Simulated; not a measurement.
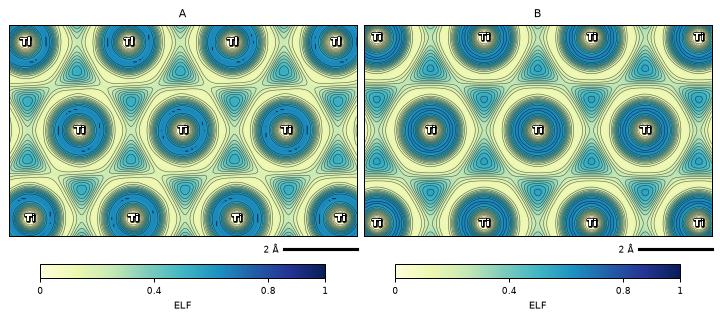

Ti. The electron localisation function of two cells that differ in size and shape, on the (111) plane of each (indices in the axes of the calculation cell), at one length scale and on one colour scale: B has 18.3 Å³ an atom and A 16.0.

Level of theory: DFT r2SCAN, scalar-relativistic, plane waves, PAW.

What changes from the larger cell to the smaller?

From the larger cell to the smaller, the shortest Ti–Ti contact goes from 2.96 to 2.78 Å, and the density at its midpoint from 0.18 to 0.21 e/Å³, the ELF there from 0.25 to 0.20; the pressure goes from −5 to 11 GPa.

Of two timed runs behind this (r2SCAN single point), the shorter took 7.4 s of wall time and the longer 15 s, on one thread of Arm Neoverse V2. The hosts were shared, so the times are rough. The program was a development build.
